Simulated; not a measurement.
# Y₂GeRh₃: what the electrons do

Space group R-3m; the calculation finds a residual pressure of about 2 GPa at this fixed cell. The cell comes from a database of computed structures, not from a measurement.

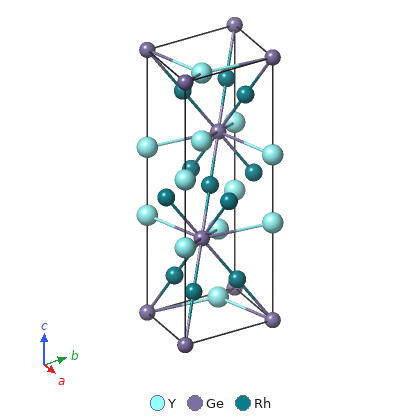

The conventional cell.

Input file:

```
crystal:
  lattice:
    - [2.7885870503, 1.6099914841, 3.9394854616]
    - [-2.7885870503, 1.6099914841, 3.9394854616]
    - [0.0, -3.2199829683, 3.9394854616]
  atoms:
    - { symbol: "Y", position: [0.62934334, 0.62934334, 0.62934334] }
    - { symbol: "Y", position: [0.37065666, 0.37065666, 0.37065666] }
    - { symbol: Ge, position: [0.0, 0.0, 0.0] }
    - { symbol: Rh, position: [0.0, 0.0, 0.5] }
    - { symbol: Rh, position: [0.0, 0.5, 0.0] }
    - { symbol: Rh, position: [0.5, 0.0, 0.0] }
basis:
  ecutwfc: 420
  fft_grid_basis: typed
kpoints:
  mp_grid: { grid: [9, 9, 9] }
hamiltonian:
  xc: pbe
scf:
  occupations: { method: gaussian, width: 0.05 }
output:
  forces: true
  stress: true
  eigenvalues: true
  bader: true
  write_density: true
  volumetric_format: npy
  elf: true
```

Run with:

```sh
dft run input.yaml --threads 2 --pin off --max-ram 4096MiB --backend cpu --events-out ev --progress --plain --runs-dir out
```

The picture shows the conventional cell (a = 5.58 Å, b = 5.58 Å, c = 11.82 Å, α = 90.00°, β = 90.00°, γ = 120.00°).

Method: DFT PBE, scalar-relativistic, plane waves, PAW.

Core electrons are frozen (PAW), so the maps are meaningful between the atoms, not at the nuclei.

### 1. Bonding charge

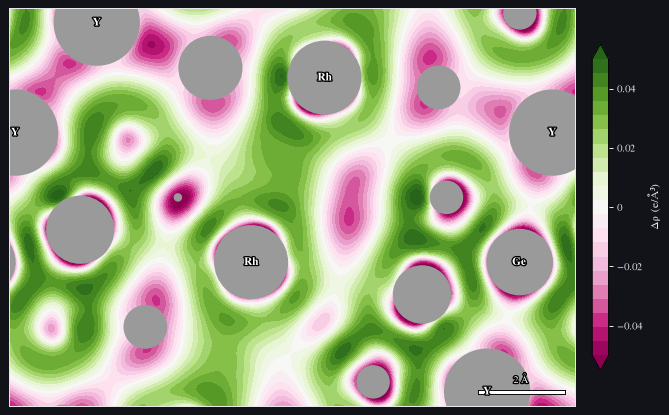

Density of the crystal less the sum of free-atom densities: a map on the (111) plane of the conventional cell, with grey discs over the atomic cores. Cores are masked to 1.0 Å (Y), 0.8 Å (Ge) and 0.9 Å (Rh).

Question: What does the deformation density say about the bonding?

Answer: Ge–Rh (2.54 Å): Δρ is +0.05 e/Å³ at the midpoint (this contact isn't in the plane drawn). Rh–Rh (2.79 Å): Δρ is +0.04 e/Å³ at the midpoint (this contact isn't in the plane drawn). Rh–Y (2.90 Å): Δρ is +0.03 e/Å³ at the midpoint (this contact isn't in the plane drawn). Y–Y (3.06 Å): Δρ is −0.06 e/Å³ at the midpoint (this contact isn't in the plane drawn). Over the whole cell, outside the masked cores, the largest gain, 0.06 e/Å³, lies 1.0 Å from a rhodium nucleus, and the largest loss lies at the edge of the masked core of Rh. The rearranged charge, half the integral of |Δρ|, is about 0.24 e an atom. Bader charges: Y +1.51, Ge −0.12 and Rh −0.97 e. Among metals such charges hang on how the charge between the atoms is shared out.

### 2. One group of states

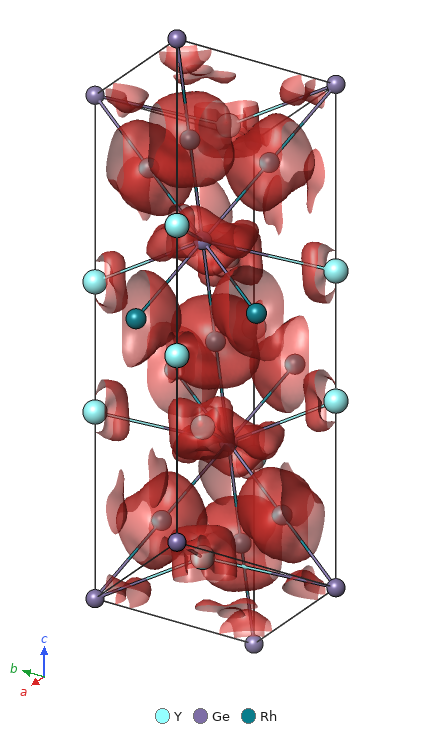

Density of the Kohn–Sham states from −0.25 to +0.25 eV about the Fermi level (the states at the Fermi level), scaled to one electron a cell: red surface at 0.01 1/Å³, in the conventional cell seen at an oblique angle.

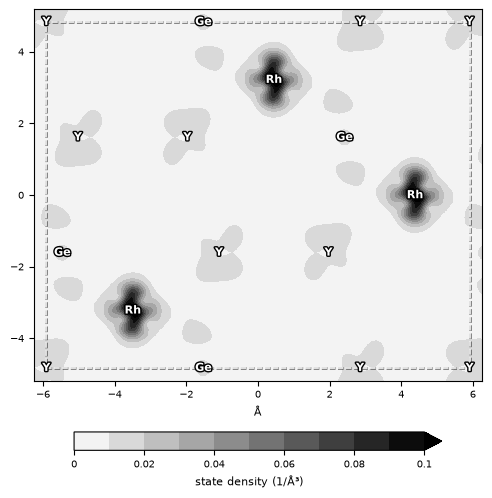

Also shown: a map on the (110) plane of the conventional cell.

Question: Describe these states.

Answer: Löwdin projections on the PAW files' atomic orbitals give Rh 4d (45 %), Y 4d (30 %) and Ge 4p (10 %). In space (atomic cells sized by Bader volumes) the density divides as Rh about 65 %, Y about 25 % and Ge about 10 %.

### 3. Moving an atom

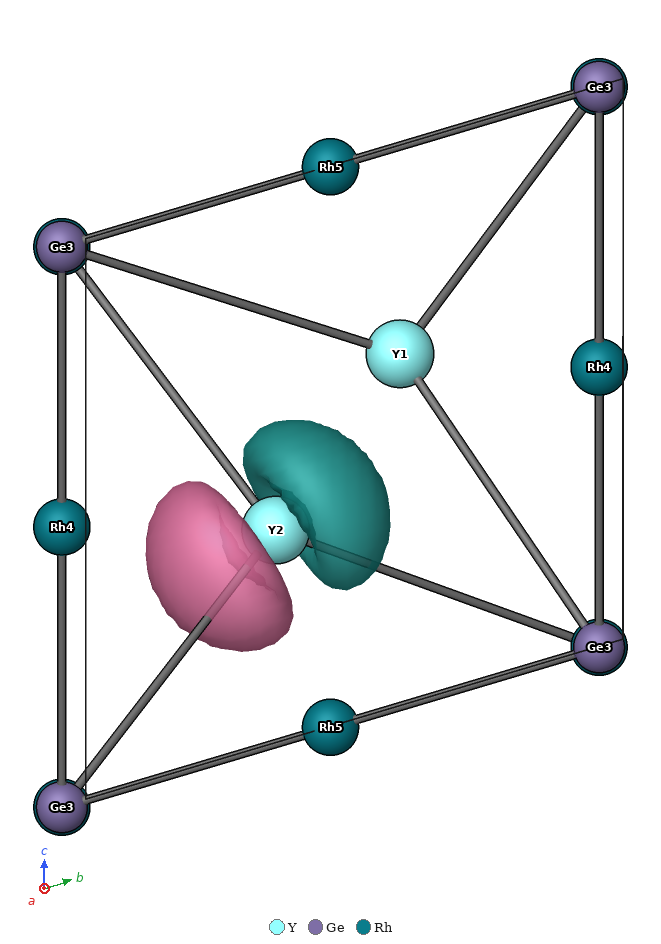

Y₂GeRh₃: one atom of the 6-atom cell (and its periodic copies) was moved a little. Density after less density before, teal at +0.3 and pink at −0.3 e/Å³, seen along the a axis; cell a = 5.09 Å, b = 5.09 Å, c = 5.09 Å, α = 66.47°, β = 66.47°, γ = 66.47°. The lobes lie largely inside the PAW sphere, where the density is a smoothed one.

Question: Which atom moved, and which way?

Answer: Y2 moved towards the teal lobe, up and to the right in the picture. In the run the shift was 0.15 Å roughly along [−2 2 1] in the axes of the cell drawn.

Question: What restoring force does the calculation give for this move?

Answer: The force on it changes by 0.89 eV/Å along the move, against it: a stiffness of about 6 eV/Å² for this sublattice shift.

### 4. Another level of theory

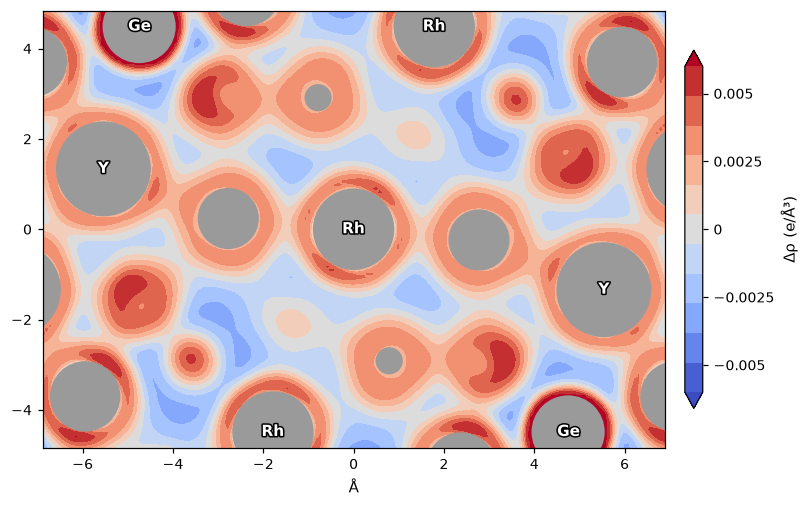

Y₂GeRh₃: difference of two self-consistent densities at the same geometry, ρ(LDA) − ρ(PBE), on the (111) plane of the conventional cell. Grey discs cover the cores, where the PAW densities can't be compared. Cores are masked to 1.0 Å (Y), 0.8 Å (Ge) and 0.9 Å (Rh).

Both runs: unnamed code, scalar-relativistic, plane waves and PAW, same cutoff, k-points and PAW files (made with PBE).

Question: How does the change of level move the electrons?

Answer: Against PBE, and outside the masked cores, the largest gain lies at the edge of the masked core of Ge, and the largest loss, 0.003 e/Å³, lies 1.4 Å from a germanium nucleus and 1.6 Å from a rhodium one.
- Bader charges are Y +1.51, Ge −0.12 and Rh −0.97 e with PBE and Y +1.46, Ge −0.07 and Rh −0.95 e with LDA. Among metals such charges hang on how the charge between the atoms is shared out.
- At this volume the pressure is 2 GPa with PBE and −7 GPa with LDA.

### 5. Change of volume

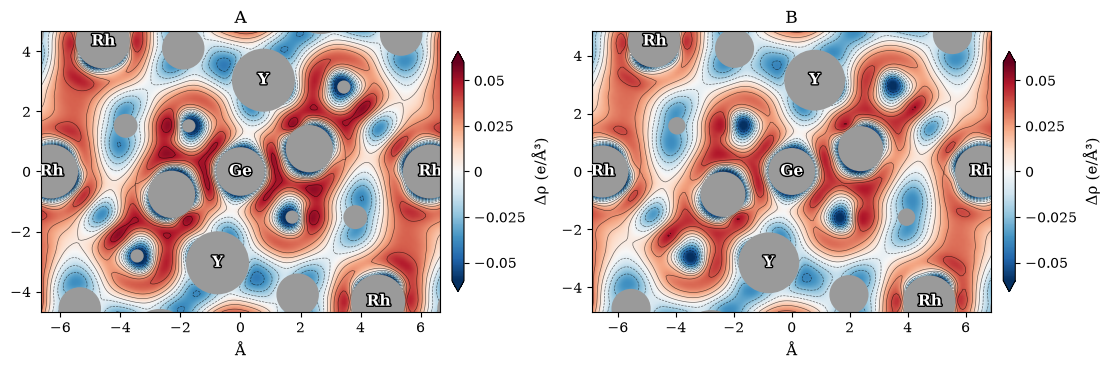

Y₂GeRh₃: deformation density on the (111) plane of the conventional cell at two volumes, with the same fractional coordinates and one colour scale. Grey discs cover the cores. Panel A has 90 % of the volume of panel B.

Question: What changes between the database cell and the scaled one?

Answer: The pressure is 2 GPa in B and 23 GPa in A.
- The rearranged charge is 0.24 e an atom in B and 0.24 e in A.
- The scaled cell isn't relaxed: forces reach 0.4 eV/Å.

### 6. Putting it together

LDA binds more tightly than PBE and wants a smaller cell, which shows in its lower pressure at this volume. The two pressures give a mean stiffness −ΔP/Δln V of about 191 GPa over this range, with the atoms held at their fractional positions.

Run times: 5 timed runs behind this (inputs of 6 atoms) took 15 to 97 s of wall time each (median 29 s), on 2 threads of Arm Neoverse V2. The hosts were shared with other jobs. The program was a development build.
